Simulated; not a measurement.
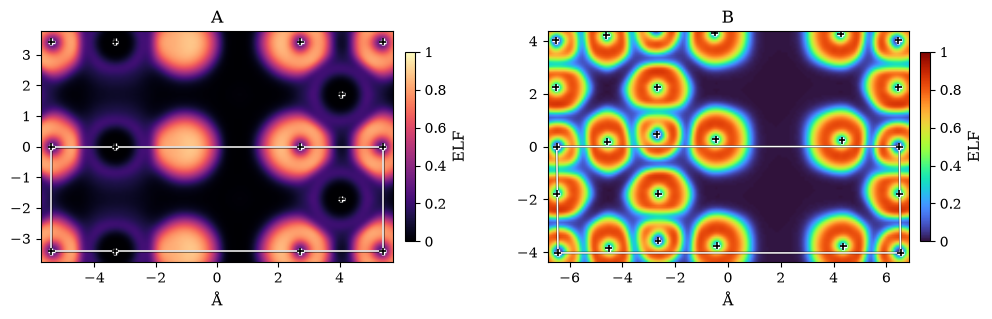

The ELF of 2 systems, each on a plane through atoms (crosses mark nuclei in the plane).

These are results of an electronic-structure code, DFT PBE, scalar-relativistic, plane waves, PAW, not measurements.

System 1: SnO2, the (100) plane of the conventional cell. Space group I4/m; a point of a scan over the structure, not its minimum; a cell that goes back to a database of computed crystals (as listed there, or changed since), not necessarily the ambient phase; not relaxed (largest force 0.5 eV/Å); computed pressure about −8 GPa in this cell; PAW files of the earlier set (soft_1).

System 2: Nb2O5, the (010) plane of the conventional cell. Space group Cm; a point of a scan over the structure, not its minimum; a cell that goes back to a database of computed crystals (as listed there, or changed since), not necessarily the ambient phase; PAW files of the earlier set (soft_1).

Match each panel to its system.

Answer. Panel A is system 1, SnO2: the plane holds Sn and O. Sn–O (2.07 Å): the ELF peaks at about 0.80 in the valence shell of O, 0.6 Å from its nucleus, and is about 0.30 at the midpoint; no shared electron pair shows on this line. Panel B is system 2, Nb2O5: the plane holds Nb and O. Nb–O (1.78 Å): the ELF peaks at about 0.75 in the valence shell of O, 0.5 Å from its nucleus, and drops to about 0.30 between the two atoms.

Timing: of two timed runs behind this (PBE single point; inputs of 7 to 12 atoms), the shorter took 23 s of wall time and the longer 52 s, on 4 threads of Arm Neoverse V2. Launch command: `dft run input.yaml --threads 4 --pin off --max-ram 8192MiB --backend cpu --events-out ev --progress --plain --runs-dir out`. The hosts were shared with other jobs. The program was a development build.
